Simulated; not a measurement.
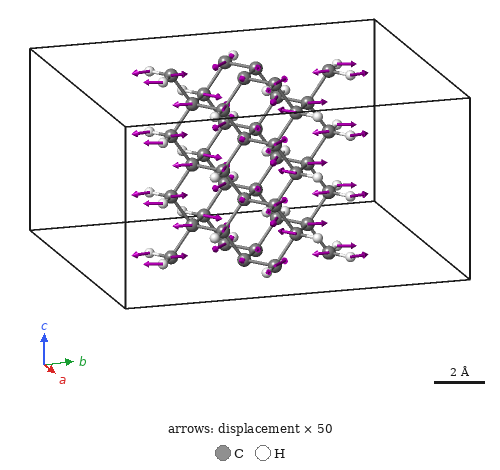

This is a relaxation of a wire of composition H5C6. The starting structure is drawn; purple arrows show the displacements (the part carried along by the change of the cell is left out), magnified 50 times.

Style: ball-and-stick. Shown: the 3 repeat of the cell, with the vacuum cut short, slightly off an axis.

Case: wire along [1 1 0], 12 atoms a period, capped with H.

These are results of DFT PBE, scalar-relativistic, plane waves, PAW, not measurements. Settings: plane-wave cutoff 420 eV; k-point mesh 1 × 1 × 13; occupations gaussian; smearing width 0.05 eV; no spin polarisation; cell relaxed at fixed a, b, alpha, beta, gamma; force threshold 0.02 eV/Å; at most 45 steps.

**What did the optimiser do to the structure, and how much energy did it gain?**

The energy falls by 0.121 eV per cell of the calculation in 4 accepted moves (5 points after the start). The largest force component goes from 1.3 to 0.0085 eV/Å. At 1 point the geometry stayed and the basis and grid were re-selected for the new cell (energy shift of 2.3 meV per cell of the calculation at most each time). The largest moves relative to the structure's centre, 0.022 Å, are those of C atoms. By element the largest moves are C 0.022 Å, H 0.017 Å. Along the periodic axis the drawn cell goes c 7.576 → 7.609 Å (+0.4 %). Among the contacts that change: C–H 1.090 → 1.108 Å, C–C 1.546 → 1.533 Å, C–C 1.546 → 1.559 Å. Among the angles between lasting bonds that change: H–C–H 109.5° → 106.6°, C–C–C 109.5° → 107.1°, C–C–C 109.5° → 111.6°. Cost: 33 s on 4 threads of Arm Neoverse V2 (shared host), peak memory 1.2 GiB.
